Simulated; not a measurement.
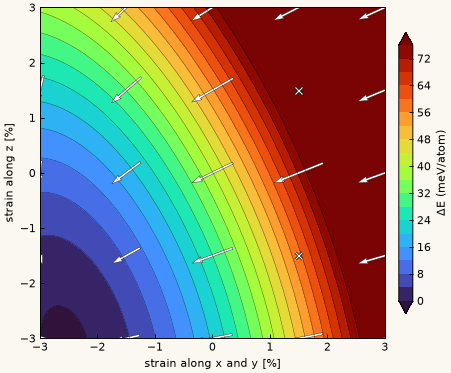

Energy landscape of BaScO2F (P4/mmm, No. 123; 5 atoms in the cell). 
- The cell is strained homogeneously, by one strain along x and y and another along z, with fractional coordinates fixed (x along [1 0 0], z along [0 0 1] of the conventional cell).
- Coordinates scanned: (1) strain along x and y; (2) strain along z.
- The scan uses a 5 × 5 grid. At 2 points there is no value.
- Points are written as (first, second).
- Energies are in meV/atom, from the lowest grid point.
- The reference cell is the one listed in the database, not relaxed at this level.
- All numbers below come from an electronic-structure code, DFT LDA, scalar-relativistic, plane waves, PAW. Settings: cutoff 420 eV, k-mesh 6×6×6, gaussian smearing 0.05 eV, no spin polarisation.

Drawn: filled contours, crosses at grid points without a value, arrows along the force (downhill), their lengths compressed, one colour for all values above the top of the scale. Between grid points the surface is interpolated. 

Summarise what can be read from the map.

Answer. The lowest grid point is at (−3.0 %, −3.0 %). It lies at the edge of the scanned range, so the true minimum may lie outside. The highest grid point, (3.0 %, 3.0 %), lies 156 meV/atom above the lowest. The gap on the k-mesh is 3.1 eV at the lowest point and runs from 2.7 to 3.1 eV over the map.

The values on the grid:

```
strain along z ↓, strain along x and y →  −3.0  −1.5  0.0  1.5  3.0
                                     3.0    37    49   74  111  156
                                     1.5    22    32   55    –  134
                                     0.0    10    18   40   73  115
                                    −1.5     3     9   28    –   99
                                    −3.0     0     4   21   49   88
```
